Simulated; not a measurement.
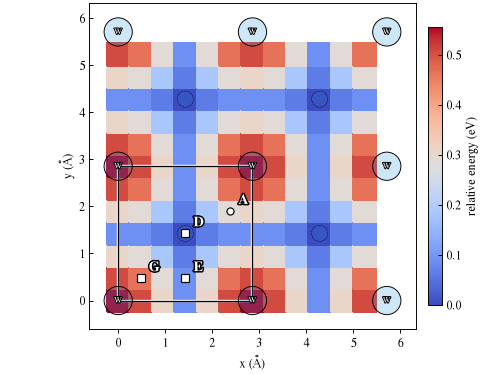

Cl on a W(100) slab cut from the Fm-3m phase, its upper half relaxed before the scan (12 atoms of substrate and one adsorbate in a 2 × 2 cell). 
- Cl is moved over the surface cell; relaxed at each place: the height of the adsorbate's atoms; substrate rigid; the origin of the map has the adsorbate above W9.
- Places are given modulo a cell vector. The map is drawn in real space over the plane of the surface.
- Grid: 6 × 6 points; 10 points were computed and 26 follow by symmetry.
- Places are given in fractions of the 1 × 1 surface cell.
- Energies: eV, counted from the lowest grid point.
- Level of theory: DFT PBE, scalar-relativistic, plane waves, PAW. Settings: cutoff 420 eV, k-mesh 5×5×1, gaussian smearing 0.1 eV, no spin polarisation.

The picture shows one coloured cell a grid point, labelled circles for the atoms of the top layer and small ones for the second layer, the outline of one cell of the 2 × 2 shown, lettered points.

Q: What kind of point is each of A, D: minimum, saddle, maximum or slope?

A: A: on a slope; D: minimum. (In these two coordinates alone; a stationary point may lie a little off the grid point.)

Q: Rank the lettered points by energy, lowest first.

A: D (0.000 eV), E (0.090 eV), A (0.287 eV), G (0.465 eV).

PAW datasets: the set soft_1.

The run behind this (13 atoms in its input) needed 6.8 min of wall time on 4 threads of Arm Neoverse V2. The command was `dft run input.yaml --threads 4 --pin off --max-ram 12288MiB --backend cpu --events-out ev --progress --plain --runs-dir out`. The host was shared, so the time is rough. The program was a development build.
